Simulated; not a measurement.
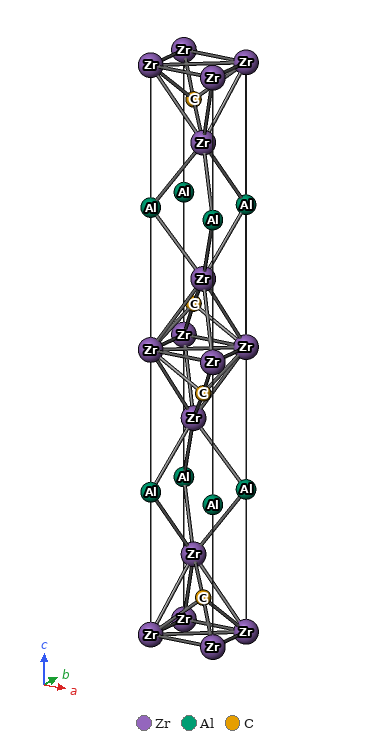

The crystal in a ball-and-stick representation, seen slightly off an axis. The lines enclose the conventional unit cell; boundary atoms appear with their images.

Question: What is the formula unit?

Answer: Zr₃AlC₂. The cell holds 6 Zr, 2 Al, 4 C, counting shared atoms by their share.

Question: Give the crystal system and centring.

Answer: Primitive hexagonal.

Question: What is the Hermann-Mauguin symbol of the space group?

Answer: P6_3/mmc (No. 194), with Zr on 2a, Zr on 4f, Al on 2b and C on 4f.

The initial geometry was a structure as deposited in the Crystallography Open Database, with elements exchanged, so it need not be a known form of the compound. The geometry comes from a coarse first relaxation with DFT PBEsol, scalar-relativistic, plane waves, PAW.

Cost: the PBEsol cell relaxation behind this (12 atoms in its input) took 46 s of wall time on 2 threads of Intel Xeon at 2.5 GHz (Skylake/Cascade Lake), with a peak memory of 0.55 GiB. The host was shared, and the program was a development build.
